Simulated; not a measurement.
Structure data:

```
Nd Ga
1.0
     4.18550    0.00000    0.00000
     0.00000   11.91370    0.00000
     0.00000    0.00000    4.18570
Nd Ga
4 4
Direct
  0.50000 0.84572 0.25000
  0.00000 0.65428 0.75000
  0.00000 0.34572 0.25000
  0.50000 0.15428 0.75000
  0.50000 0.55794 0.25000
  0.00000 0.94206 0.75000
  0.00000 0.05794 0.25000
  0.50000 0.44206 0.75000
```

Question: Interpret the file: composition, symmetry and coordination.

Answer: The stoichiometry is NdGa. The structure has Cmcm (No. 63) symmetry and a base-centred orthorhombic lattice. The cell comprises 4 formula units: 4 Nd, 4 Ga. Around each Nd lie seven Ga at 3.17 to 3.43 Å. Ga bonds to seven Nd and two Ga (3.17 to 3.43 Å to Nd, 2.51 Å to Ga). The bonds build a three-dimensional framework.

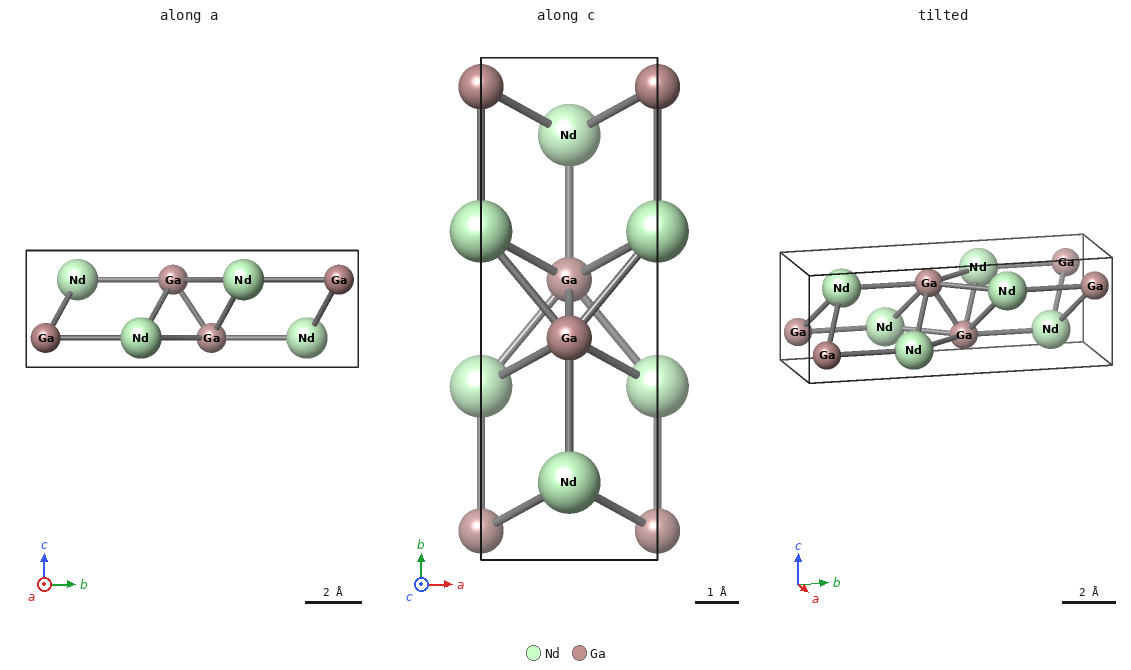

Structure drawing (ball-and-stick), viewed along the a axis, along the c axis and slightly off an axis. Atoms at the boundary of the conventional unit cell (the box) are drawn once for each face, edge or corner they touch. Colours: neodymium light green, gallium pink.

The cell started as a structure as deposited in the Crystallography Open Database. Earlier steps of the study may have refined or changed the cell and positions. It was set up as input for a calculation with the program.

Cost: the run behind this (4 atoms in its input) lasted 0.89 s of wall time on one thread (processor not recorded). The program was a development build.
